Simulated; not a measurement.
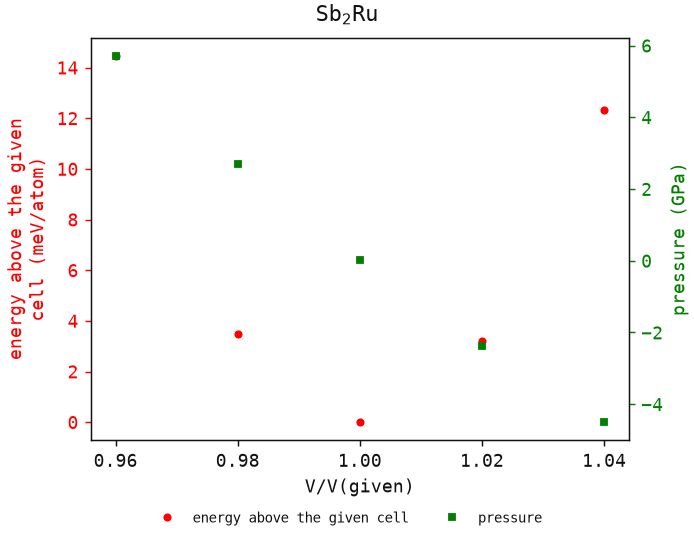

The picture above shows the energy above the given cell and pressure against V/V(given) for Sb₂Ru, space group Pnnm (No. 58).

Cell as given: a = 5.967 Å, b = 6.679 Å, c = 3.176 Å, α = 90.00°, β = 90.00°, γ = 90.00°; 6 atoms.

Method: plane-wave density functional theory, PAW datasets, Gaussian smearing 0.05 eV: equation of state, the given zero-pressure cell scaled in volume with shape and atoms relaxed (as far as symmetry leaves them free). Level: PBE with D3(BJ), no spin polarisation. The state reached is without moments.

exact exchange fraction 0; fraction rule fixed; exchange screening 0 1/Å; wave cutoff 420 eV; k mesh 4×4×8.

V(given) is 21.10 Å³/atom.

The numbers behind the figure:

```
V/V(given)  energy above the given cell (meV/atom)  pressure (GPa)
      0.96                                   14.46            5.71
      0.98                                    3.48            2.69
      1.00                                    0.00            0.01
      1.02                                    3.20           -2.38
      1.04                                   12.32           -4.50
```

Keep in mind: a gap on the mesh alone may be smaller or close between its points; no spin-orbit coupling, which matters for these elements.

Time and hardware: 5 of the runs behind this (inputs of 6 atoms) took 11 to 23 s of wall time each (median 21 s), on 4 threads of Arm Neoverse V2. Launch command: `dft run input.yaml --threads 4 --pin off --max-ram 8192MiB --backend cpu --events-out ev --progress --plain --runs-dir out`. The hosts were shared with other jobs. The program was a development build.
